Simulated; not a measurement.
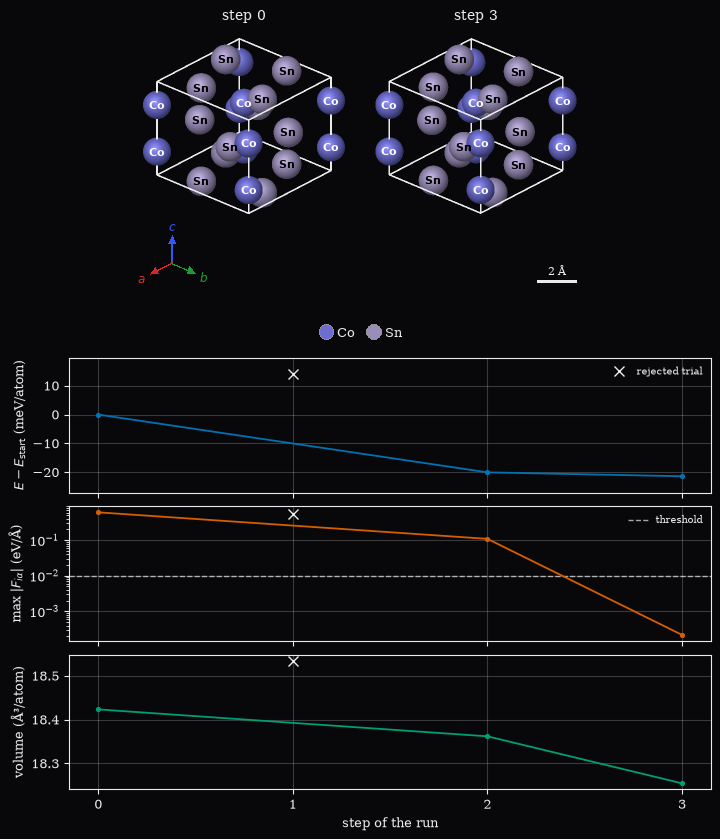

First and last geometry of a relaxation of a crystal of CoSn$_{2}$ (set up in I4/mcm), with the history of the run. Style: spheres-only. Shown: the conventional cell (2 times the calculation's cell), from a free direction. Lengths and directions refer to the drawn axes.

Case: relaxed kmesh: [8, 8, 8] Gamma-centred.

The calculation used DFT r2SCAN, scalar-relativistic, plane waves, PAW. (plane-wave cutoff 500 eV; k-point mesh 8 × 8 × 8; occupations gaussian; smearing width 0.1 eV; collinear spin; cell and atoms relaxed; force threshold 0.01 eV/Å; at most 60 steps)

What do the curves and the structures tell?

Answer. The run was cut off at its time limit before the relaxation converged, so the last structure is only a point on the way. The largest moves relative to the cell, 0.077 Å, are those of Sn atoms. Co stays in place. Cell: a = b 6.365 → 6.340 Å (−0.4 %), c 5.457 → 5.450 Å (−0.1 %). Volume −0.9 %. Near-neighbour distances that change, for instance: Sn–Sn 2.844 → 2.987 Å, Sn–Sn 3.192 → 3.109 Å, Co–Sn 2.759 → 2.728 Å. The space group stays I4/mcm (No. 140). After 2 accepted moves (3 points after the start) the energy has fallen by 21.4 meV per atom. The largest force component goes from 0.61 to 0.00022 eV/Å. Pressure: −0.68 GPa at the start and −0.24 GPa at the end. The line search rejected the trial step at point 1 of the run, counted from 0. Cost: 33 min on 1 thread of Intel(R) Xeon(R) Processor @ 2.50GHz (Skylake/Cascade Lake), with other jobs on the host, peak memory 1.1 GiB.

```csv
step,"E − E(0), meV/atom","largest force component, eV/Å","pressure, GPa","volume, Å³/atom",note
0,0.00,0.6078,-0.68,18.423,
1,14.03,0.5281,-0.47,18.534,rejected
2,-20.03,0.1090,-0.70,18.362,
3,-21.37,0.0002,-0.24,18.255,
```
